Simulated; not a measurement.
NaI

The calculation's input:

```
crystal:
  lattice:
    - [4.7722534545, 0.0, 0.0]
    - [0.0, 4.1018944388, 0.0]
    - [0.0, 0.0, 6.7737783826]
  atoms:
    - { symbol: Na, position: [0.25, 0.5, 0.2499880837] }
    - { symbol: Na, position: [0.75, 0.5, 0.7500119163] }
    - { symbol: I, position: [0.25, 0.0, 0.7499134626] }
    - { symbol: I, position: [0.75, 0.0, 0.2500865374] }
basis:
  ecutwfc: 520.0
kpoints:
  mp_grid: { grid: [6, 8, 4] }
hamiltonian:
  xc: pbe
  dispersion: d3bj
scf:
  occupations: { method: gaussian, width: 0.05 }
output:
  forces: true
  stress: true
  eigenvalues: true
  write_density: true
  write_potential: true
  elf: true
  volumetric_format: npy
```

Run with:

```sh
dft run input.yaml --threads 1 --pin off --max-ram 2048MiB --backend cpu --events-out ev --progress --plain --runs-dir out
```

Below, planes, directions and counts refer to the conventional cell (a = 4.77 Å, b = 6.77 Å, c = 4.10 Å, α = 90.00°, β = 90.00°, γ = 90.00°).

Space group Cmmm (the run itself found Pmma); a cell that goes back to a database of computed crystals (as listed there, or changed since), not necessarily the ambient phase.

Level of theory: DFT PBE+D3(BJ), scalar-relativistic, plane waves, PAW.

In a PAW calculation such maps are meaningful between the atoms, not at the nuclei.

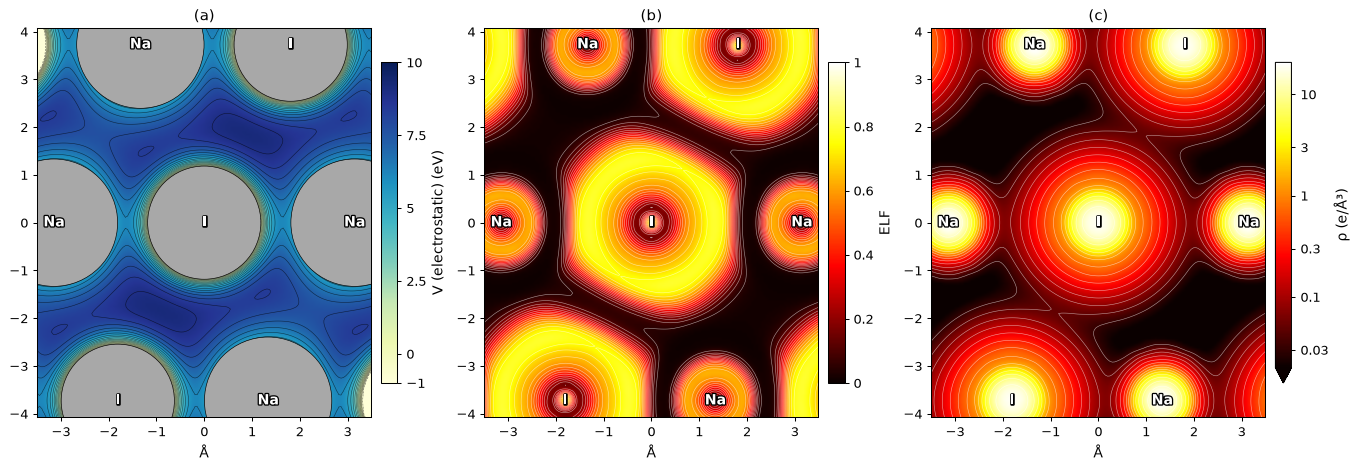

Figure 1. (a) electrostatic potential energy of an electron; (b) electron localisation function; (c) valence electron density on the (111) plane of the conventional cell. Grey discs cover the atomic cores in the potential map.

Question: What do the fields say about this system?

Answer:
- Atoms in the plane: Na and I.
- Na–I (3.15 Å): the density is about 0.15 e/Å³ at the midpoint, with its minimum of 0.07 e/Å³ about 1.2 Å from Na; the ELF peaks at about 0.80 in the valence shell of I, 1.3 Å from its nucleus, and falls to about 0 next to Na: a largely ionic contact.
- Between the atoms the lowest density in this plane is 0.01 e/Å³.
- The features right at Na lie inside the PAW spheres, where the map follows smoothed inner orbitals and isn't to be read closely.
- Outside the cores the potential energy rises away from the atoms and is highest about 2.1 Å from the nearest atoms; its zero is arbitrary.

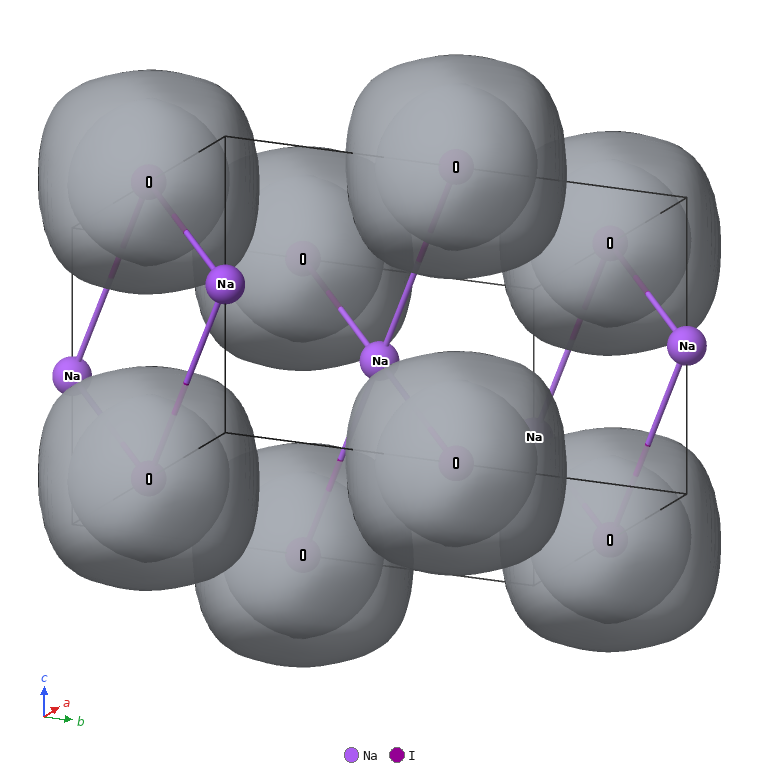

Figure 2. Isosurface of the electron localisation function at 0.7 (grey), seen at an oblique angle. Only the valence region is drawn (cores and ρ < 0.01 e/Å³ removed). Sticks mark near contacts.

Question: Where are the electrons localised?

Answer: The ELF exceeds this value in two regions wrapped around I (the valence shell of each), counted in one cell of 4 atoms. Regions shared between cells count once.

Question: Does the calculation give a band gap?

Answer: It is gapped, with a Kohn–Sham gap of 2.5 eV on the k-point mesh (the band edges may lie off the mesh, which would make the gap smaller).

The PBE+D3(BJ) single point behind this (4 atoms in its input) took 47 s (wall time) on one thread of Arm Neoverse N1, with a peak memory of 0.52 GiB. The host was shared, so the time is rough. The program was a development build.
